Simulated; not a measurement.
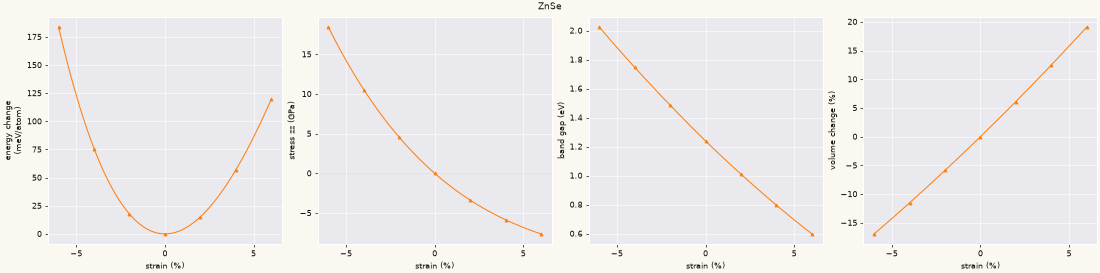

How it was computed, with an electronic-structure code: energy, stress and cell of a relaxed crystal along a series of strains, atoms and what the cell freedom names relaxed within the symmetry; stress is positive in compression; plane waves with PAW datasets, Γ-centred k mesh; energies extrapolated to zero smearing. Level: PBEsol, no spin polarisation.

```tsv
setting	value
wave cutoff	420 eV
k mesh	8×8×6
occupations	Gaussian
smearing width	0.02 eV
strain kind	isotropic
cell freedom	cell held, all vectors scaled
```

Cell as given: a = 3.983 Å, b = 3.983 Å, c = 5.633 Å, α = 90.00°, β = 90.00°, γ = 90.00°; 4 atoms.

**Figure.** Energy change, stress zz, band gap and volume change against strain for ZnSe, space group F-43m (No. 216).

The energy rises on both sides of the starting structure, which is therefore the lowest of these points. The energy change is 184 meV/atom at strain −6 % and 120 meV/atom at 6 %; the lowest computed point is at strain 0 % (0 meV/atom). The stress zz falls from 18.44 GPa at strain −6 % to −7.64 GPa at 6 %, and changes sign near 0 %. The band gap stays open and runs from 2.025 eV at strain −6 % to 0.598 eV at 6 %. The volume change rises from −16.94 % at strain −6 % to 19.10 % at 6 %.

Caveats: a crossing between the sampled k points may be missed.

Timing: 7 timed runs behind this (PBEsol single point; inputs of 4 atoms) took 9 to 26 s of wall time each (median 17 s), on one thread of Arm Neoverse V1 or Intel Xeon 6975P-C (Granite Rapids). Launch command: `dft run input.yaml --threads 1 --pin off --max-ram 2560MiB --backend cpu --events-out ev --progress --plain --runs-dir out`. The hosts were shared, so the times are rough. The program was a development build.
